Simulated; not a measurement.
## Single-point calculation of Ti3Al

Ti3Al (P-6m2, 4 atoms in the cell), computed with DFT PBE, scalar-relativistic, plane waves, PAW, PAW set soft_1, spin-polarised.

The structure derives from a Materials Project entry. Figures and captions count atoms from 1; the log counts them from 0 in places.

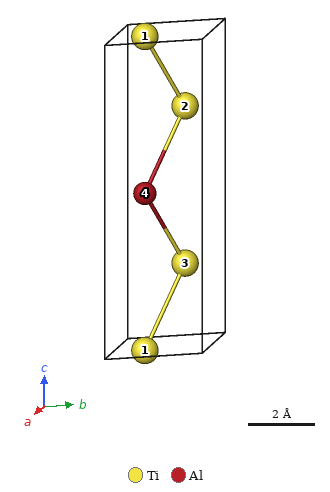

Figure 1. The input geometry (ball-and-stick view of the cell of the calculation, seen slightly off an axis; atoms are numbered from 1 in the order of the input). An atom can appear more than once, as a periodic image.

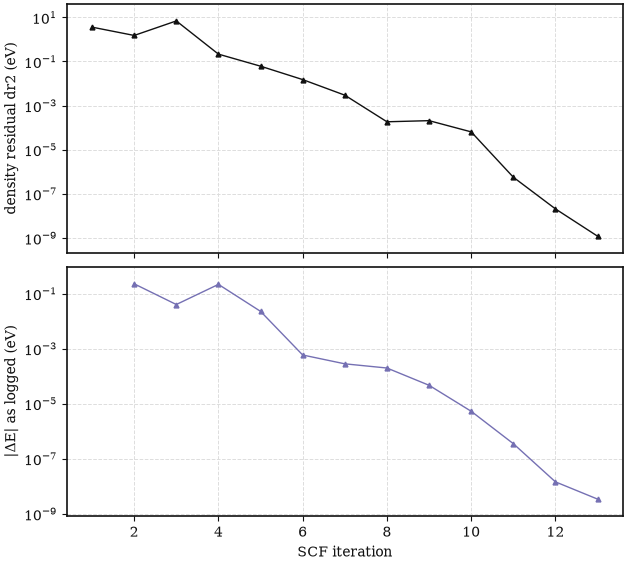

Figure 2. Convergence of the self-consistent field: density residual dr2 and size of the energy change against the SCF iteration. The residual comes down, with one marked jump up, by a factor of about 5, at step 3.

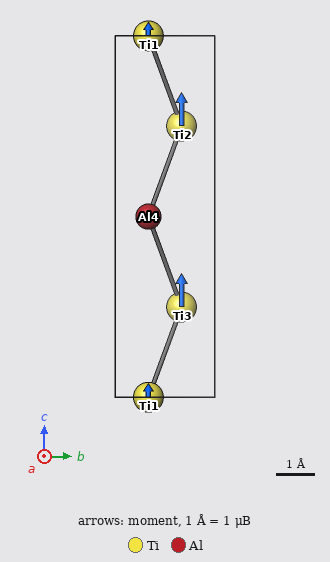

Figure 3. Magnetic moments of the sites as blue arrows (ball-and-stick view of the cell of the calculation, along the a axis; atoms are numbered from 1 in the order of the input); small moments hardly show. The run is collinear, so the axis drawn is arbitrary. Site moments: Ti2, Ti3 (0.93 μB); Ti1 (0.39 μB); Al4 (0.05 μB). They are counted near the atoms and needn't add up to the moment of the cell.

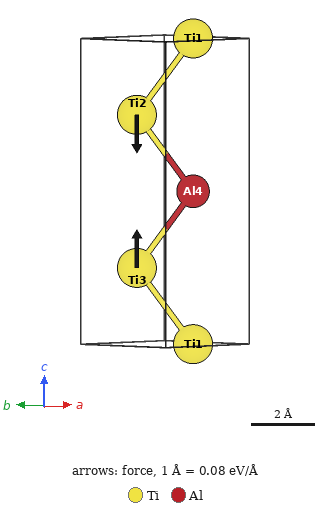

Figure 4. Forces on the atoms as black arrows (ball-and-stick view of the cell of the calculation, seen at an oblique angle; atoms are numbered from 1 in the order of the input). The largest act on Ti2, Ti3 (0.10 eV/Å). The geometry is not a stationary point of this energy.

The input and output of the run follow.

**Input file**
```yaml
crystal:
  lattice:
    - [3.0958963221, 0.0, 0.0]
    - [-1.547948161, 2.6811248624, 0.0]
    - [0.0, 0.0, 9.7550930935]
  atoms:
    - { symbol: Ti, position: [0.6666666667, 0.3333333333, 0.0], spin: 1.0 }
    - { symbol: Ti, position: [0.3333333333, 0.6666666667, 0.7504575668], spin: 1.0 }
    - { symbol: Ti, position: [0.3333333333, 0.6666666667, 0.2495424332], spin: 1.0 }
    - { symbol: Al, position: [0.6666666667, 0.3333333333, 0.5] }
basis:
  ecutwfc: 520.0
kpoints:
  mp_grid: { grid: [18, 18, 6] }
hamiltonian:
  xc: pbe
  pseudopotentials: { kind: paw, paw: { folder: soft_1 } }
scf:
  occupations: { method: gaussian, width: 0.15 }
  lower_state_search: "off"
output:
  forces: true
  stress: true
  eigenvalues: true
  populations: true
magnetization:
  spin_polarized: true
  initial_magnetization: 3.0
  spin_locking: { lock_magnetization: hard }
```

Launched with:
```bash
dft run input.yaml --threads 4 --pin off --max-ram 8192MiB --backend cpu --events-out ev --progress --plain --runs-dir out
```

**Log**
```
Warning: output.stress: scf.convergence.dr2_threshold = 1e-7 eV (the SCF's general default) is looser than the 4e-10 eV advised for a printed stress (1e-10 eV for each atom of the cell: 4). What an SCF threshold leaves in a stress goes as its square root, and in the free energy as the threshold itself, and one threshold admits the most on a small cell: of the crystals measured, under no hybrid functional and no lock of the moments, on runs that ended without the residual-converged pass, on stresses that held no estimate of that error, the worst erred by over 100 MPa in a component at 1e-7 eV an atom and by under 5 at 1e-10. Set scf.convergence.dr2_threshold to 4e-10 eV or tighter. The threshold is an SCF's pass mark: one that does not reach it within its budget of iterations ends unconverged, or closes short of it on a stop that the run arms, and scf.convergence.dr2_threshold's page says what that costs each kind of run
Engine: dft, x86_64-unknown-linux-gnu
Pseudopotentials: kind: paw
Pseudopotential: Ti, paw, valence charge 12, recommended cutoff 420 eV (normal), [file]
Pseudopotential: Al, paw, valence charge 3, recommended cutoff 420 eV (normal), [file]
Functional definition: PBE
  parameter kappa = 0.804
  parameter beta = 0.06672455060314922
  exchange = pbe_x(kappa = kappa, mu = beta*pi^2/3)
  correlation = pbe_c(beta = beta)
Crystal: 4 atoms, lattice volume = 80.972 Å³
Basis set: ecut = 520 eV, 2173 PW (Γ), exchange–correlation on 48×48×150 points (8 copies of the dense FFT grid, shifted against one another)
Bands: 26, of which v1, the nominal top of the filled ones, is band 20 counted from 1 (19 counted from 0)
Symmetry: 12 space group operations
Space group: P-6m2 (ITA 187), of the structure as read, at distance tolerance 4.3e-5 Å
Magnetic group: BNS 187.209 (UNI 1439), of the structure as read, at distance tolerance 4.3e-5 Å
k-points: 148 of 1944 (time reversal used)
Non-local potential: Ti, projectors of the file, l = 0: 3, l = 1: 2, l = 2: 3, l = 3: 1
Non-local potential: Al, projectors of the file, l = 0: 2, l = 1: 2, l = 2: 1
PAW form: soft (Blöchl's): semilocal exchange-correlation on the pseudo side does not see the compensation charge
PAW one-centre angular grid: Ti, 590 points (default); XC on 64 Gauss nodes
PAW one-centre angular grid: Al, 110 points (default); XC on 64 Gauss nodes
Initial density: superposition of atomic densities (chi_scale 0.1, normalization cell)
Starting moments: Σ|m| = 3 μB on 3 of 4 sites
Initial wavefunctions: pseudopotential atomic-orbital guess
Functional: x = pbe(κ = 0.804, μ = 0.2195149727645171), c = pbe(β = 0.06672455060314922)
SCF iter   1: F=—  HF=-8036.531433 eV  |F-HF|=—  |Δ(HF+E_count)|=         —  Δρ=4.24e-2 (↑4.24e-2 ↓1.55e-2)  dr2=3.59e0  dr2_m=4.20e-1  M=3.000 μB ∫|m|=3.000 μB  β_m=0.30  ethr=3.10e-3  ⟨swp⟩=4.2  Hψ=26725  notcnv=0
preconditioner: auto → Kerker (q_TF=auto, 2.416 Å⁻¹)  [metal: Δε(μ)=0.005 eV  Ē_g=3.419 eV  σ=0.150 eV  W_gap=0.02  n_scr=12 (ndim 8)  ℏωp=16.0 eV  f_vac=0.000  D(μ)=7.02/eV (n_scr^D=66)]
spin=Collinear: Kerker preconditioning applied to the charge; magnetization (m = ρ↑ − ρ↓) channel mixes plain (no charge-response kernel on spin).
SCF iter   2: F=—  HF=-8036.305890 eV  |F-HF|=—  |Δ(HF+E_count)|=   2.26e-1  Δρ=2.87e-2 (↑2.87e-2 ↓1.23e-2)  dr2=1.51e0  dr2_m=2.23e-1  M=3.000 μB ∫|m|=3.000 μB  β_m=0.54  ethr=3.10e-3  ⟨swp⟩=2.1  Hψ=11865  notcnv=0  defer=182
SCF iter   3: F=—  HF=-8036.346013 eV  |F-HF|=—  |Δ(HF+E_count)|=   4.01e-2  Δρ=2.75e-2 (↑2.75e-2 ↓1.97e-2)  dr2=6.87e0  dr2_m=3.22e-2  M=3.000 μB ∫|m|=3.000 μB  β_m=0.38  ethr=3.10e-3  ⟨swp⟩=3.0  Hψ=16301  notcnv=0  defer=182  recentre
SCF iter   4: F=—  HF=-8036.129756 eV  |F-HF|=—  |Δ(HF+E_count)|=   2.16e-1  Δρ=6.56e-3 (↑6.56e-3 ↓4.67e-3)  dr2=2.15e-1  dr2_m=1.10e-2  M=3.000 μB ∫|m|=3.000 μB  β_m=0.55  ethr=3.10e-3  ⟨swp⟩=2.6  Hψ=13143  notcnv=0  defer=174
SCF iter   5: F=—  HF=-8036.107172 eV  |F-HF|=—  |Δ(HF+E_count)|=   2.26e-2  Δρ=3.09e-3 (↑1.77e-3 ↓3.09e-3)  dr2=6.11e-2  dr2_m=8.49e-4  M=3.000 μB ∫|m|=3.001 μB  β_m=0.78  ethr=5.50e-4  ⟨swp⟩=2.0  Hψ=11554  notcnv=0  defer=170
SCF iter   6: F=—  HF=-8036.106583 eV  |F-HF|=—  |Δ(HF+E_count)|=   5.88e-4  Δρ=2.43e-3 (↑2.43e-3 ↓3.77e-4)  dr2=1.51e-2  dr2_m=9.22e-4  M=3.000 μB ∫|m|=3.002 μB  β_m=0.89  ethr=1.57e-4  ⟨swp⟩=1.9  Hψ=10249  notcnv=0  defer=168
SCF iter   7: F=—  HF=-8036.106303 eV  |F-HF|=—  |Δ(HF+E_count)|=   2.81e-4  Δρ=1.11e-3 (↑1.11e-3 ↓2.22e-4)  dr2=2.97e-3  dr2_m=2.69e-4  M=3.000 μB ∫|m|=3.002 μB  β_m=0.94  ethr=3.86e-5  ⟨swp⟩=1.5  Hψ=8047  notcnv=0  defer=168
SCF iter   8: F=—  HF=-8036.106500 eV  |F-HF|=—  |Δ(HF+E_count)|=   1.98e-4  Δρ=3.90e-4 (↑3.90e-4 ↓1.16e-4)  dr2=1.85e-4  dr2_m=3.99e-5  M=3.000 μB ∫|m|=3.002 μB  β_m=0.97  ethr=7.62e-6  ⟨swp⟩=1.5  Hψ=8240  notcnv=0  defer=168
SCF iter   9: F=—  HF=-8036.106547 eV  |F-HF|=—  |Δ(HF+E_count)|=   4.67e-5  Δρ=1.76e-4 (↑1.76e-4 ↓1.09e-4)  dr2=2.08e-4  dr2_m=1.18e-6  M=3.000 μB ∫|m|=3.002 μB  β_m=0.88  ethr=4.73e-7  ⟨swp⟩=2.1  Hψ=10207  notcnv=0  defer=168
SCF iter  10: F=—  HF=-8036.106542 eV  |F-HF|=—  |Δ(HF+E_count)|=   5.31e-6  Δρ=1.12e-4 (↑1.12e-4 ↓5.09e-5)  dr2=6.45e-5  dr2_m=7.77e-7  M=3.000 μB ∫|m|=3.002 μB  β_m=0.72  ethr=4.73e-7  ⟨swp⟩=1.0  Hψ=7534  notcnv=0  defer=168
SCF iter  11: F=—  HF=-8036.106542 eV  |F-HF|=—  |Δ(HF+E_count)|=   3.54e-7  Δρ=9.36e-6 (↑9.36e-6 ↓7.35e-6)  dr2=5.70e-7  dr2_m=5.00e-9  M=3.000 μB ∫|m|=3.002 μB  β_m=0.83  ethr=1.65e-7  ⟨swp⟩=1.3  Hψ=7855  notcnv=0  defer=167
iter 12 met the thresholds in force, and the SCF goes on: an eigenvalue changes by 0.84 meV, over its tolerance of 0.50 meV (output.eigenvalues, Limitations)
SCF iter  12: F=-8036.106542 eV  HF=-8036.106542 eV  |F-HF|=1.56e-8  |Δ(HF+E_count)|=   1.45e-8  Δρ=2.50e-6 (↑1.70e-6 ↓2.50e-6)  dr2=2.09e-8  dr2_m=1.61e-9  M=3.000 μB ∫|m|=3.002 μB  β_m=0.92  ethr=2.56e-10  ⟨swp⟩=4.7  Hψ=26721  notcnv=0
SCF iter  13: F=-8036.106542 eV  HF=-8036.106542 eV  |F-HF|=9.84e-10  |Δ(HF+E_count)|=   3.43e-9  Δρ=7.01e-7 (↑7.01e-7 ↓2.90e-7)  dr2=1.21e-9  dr2_m=7.24e-11  M=3.000 μB ∫|m|=3.002 μB  ethr=5.36e-11  ⟨swp⟩=1.6  Hψ=19664  notcnv=0
the search or the solves at the SCF's close seem to have found levels that the self-consistency loop had missed (the run counts 3). By its estimate they hold under 1e-12 electrons; where the run keeps them, the occupations were computed again with them
SCF 1 converged in 13 iterations: F = -8036.106542 eV  dr2 = 1.21e-9
  greatest PAW one-centre occupation: 0.999 electrons in one spin orbital (limit 2), on the Ti atom at site 0 (counted from 0), in its partial waves of l = 0
SCF converged after 13 iterations
Stability checked in part: among states of this total moment the steps that led to this state did not find it unstable. No probe was made; neither looks for a lower state of another moment (fixed_total_moment; see scf.lower_state_search)
an eigenvalue changed by more than its tolerance at an iteration that met the thresholds in force, so the SCF went on 1 time: the last check found none over its tolerance
Magnetization: 3.0000 μB (21.0000 up, 18.0000 down)
Absolute magnetization: 3.0019 μB (∫|ρ↑−ρ↓|, with the PAW one-centre terms)
Spin contamination: 0.0281 ħ² per cell (⟨S²⟩ above its minimum at these occupations)
Per-site moments (μB) at R_I (Å): [(0.3884501154854499, 1.245771961025791), (0.9255825277491837, 1.245771961025791), (0.9255825277491835, 1.245771961025791), (0.054873704205115975, 1.2487421172196165)]
Free energy (F): -8036.106542 eV
Harris-Foulkes:  -8036.106542 eV  (|F-HF|=9.84e-10)
Internal energy: -8036.034439 eV  (E = F + TS)
E sigma→0 (E₀):  -8036.070490 eV
Entropy (-TS):   -0.072103 eV (-18.026 meV/atom)
Fermi energy:    9.629880 (↑ 9.853093, ↓ 9.406668) eV
--- Per-component energies (eV) ---
  E_band       = -590.418892
  E_kinetic    = 852.885100
  E_local      = -3921.480782  (includes V_loc(G=0)·N_el)
  E_nonlocal   = 191.059614
  E_hartree    = 1634.053447
  E_xc         = -381.132348
  E_vxc        = -458.754357  (∫ρ·V_xc dr)
  E_paw        = -3594.380953  (= ΣΔE_a)
  E_vpaw       = -522.234453  (= ΣTr[D̂ρ^β])
  E_aug_tail   = -0.000086  (compensation charges beyond the density's cutoff)
  E_ewald      = -2817.038430
  E_smearing   = -0.072103  (= −TS)
  E_closure    = -0.000000  (closes the sum)
  Σ components = -8036.106542   (vs F -8036.106542, Δ=0.00e0)
--- Forces (eV/Å), atoms counted from 1 ---
  atom   1  Ti    -0.00000000     0.00000000     0.00000000
  atom   2  Ti     0.00000000    -0.00000000    -0.09935462
  atom   3  Ti     0.00000000    -0.00000000     0.09935462
  atom   4  Al     0.00000000    -0.00000000     0.00000000
  max |Σ_I F_I| component: 7.86e-17 eV/Å
--- Stress (GPa, compression-positive) ---
      -11.705308      -0.000000       0.000000
       -0.000000     -11.705308       0.000000
        0.000000       0.000000     -10.419326
  P = ⅓ Tr σ = -11.2766 GPa (-112.766 kbar)
--- Band table (eV; the first three rows and the last of 296) ---
  k-point 0 ↑: bands = ["-47.6612", "-47.6576", "-47.4624", "-23.9886", "-23.9064", "-23.7549", "-23.7549", "-23.7521", "-23.7521", "-23.6174", "-23.5542", "-23.5542", "1.6691", "4.5723", "4.7601", "7.1267", "8.6001", "9.5662", "10.0172", "10.0172", "10.0519", "10.0926", "10.0926", "10.3162", "10.3162", "11.1174"]
  k-point 1 ↑: bands = ["-47.6612", "-47.6576", "-47.4624", "-23.9888", "-23.9062", "-23.7549", "-23.7549", "-23.7521", "-23.7521", "-23.6174", "-23.5542", "-23.5542", "1.6777", "4.2687", "5.1576", "7.0148", "8.5690", "9.5591", "10.0155", "10.0155", "10.0562", "10.0941", "10.0941", "10.3176", "10.3176", "11.1120"]
  k-point 2 ↑: bands = ["-47.6612", "-47.6576", "-47.4624", "-23.9891", "-23.9058", "-23.7549", "-23.7549", "-23.7521", "-23.7521", "-23.6175", "-23.5542", "-23.5542", "1.6954", "4.0177", "5.6876", "6.6941", "8.5154", "9.5463", "10.0122", "10.0122", "10.0639", "10.0968", "10.0968", "10.3204", "10.3204", "11.1017"]
  k-point 147 ↓: bands = ["-47.1134", "-46.8390", "-46.8390", "-23.4631", "-23.4466", "-23.3742", "-23.1487", "-23.1458", "-23.1373", "-23.1104", "-23.1061", "-23.0817", "7.5313", "8.1680", "8.2954", "8.8179", "8.8398", "8.8680", "9.0648", "9.2712", "9.9076", "10.0545", "10.0597", "11.3026", "11.5362", "11.9210"]
--- Löwdin populations: 4 sites ---
  site symbol       q [e]    m [muB]
     0     Ti     11.7894     0.4369
     1     Ti     11.6382     1.1567
     2     Ti     11.6382     1.1567
     3     Al      3.4852     0.1101
  spilling = 0.011513 (of n_electrons = 39.000000)
```

**File populations.tsv**
```
# site	symbol	l	j	q_up	q_dn
# orbitals = lowdin
# n_electrons = 39.000000
# spilling = 0.011513
0	Ti	0_3S	-	0.983722	0.983167
0	Ti	0_4S	-	0.465128	0.459952
0	Ti	1_3P	-	2.997165	2.994756
0	Ti	2_3D	-	1.667135	1.238364
1	Ti	0_3S	-	0.981200	0.980900
1	Ti	0_4S	-	0.431289	0.381742
1	Ti	1_3P	-	2.997097	2.994609
1	Ti	2_3D	-	1.987842	0.883516
2	Ti	0_3S	-	0.981200	0.980900
2	Ti	0_4S	-	0.431289	0.381742
2	Ti	1_3P	-	2.997097	2.994609
2	Ti	2_3D	-	1.987842	0.883516
3	Al	0_3S	-	0.571244	0.571023
3	Al	1_3P	-	1.226421	1.116523
```

**Results in brief**

| quantity | value |
| --- | --- |
| outcome | converged |
| space group (tolerance 0.01 Å) | P-6m2 (187) |
| electrons treated | 39 |
| free energy | −8036.1065 eV |
| Fermi energy | 9.630 eV |
| gap on the k-point mesh | none (metallic) |
| net moment of the cell | 3.00 μB |
| integrated absolute moment | 3.00 μB |
| pressure | −11.28 GPa |
| largest force (length of the vector) | 0.099 eV/Å |
| hardware | 4 threads of Intel Xeon @ 2.50GHz (Skylake/Cascade Lake), 12 GiB of memory available, shared host |
| wall time | 50 s (CPU time 2.9 min) |
| peak memory | 0.94 GiB |

The electronic state found may not be the lowest one. Warnings of the run: the SCF threshold is looser than advised for the printed stress. The cell is under a tension of 11.3 GPa at this level, so it is not at its volume of zero pressure.
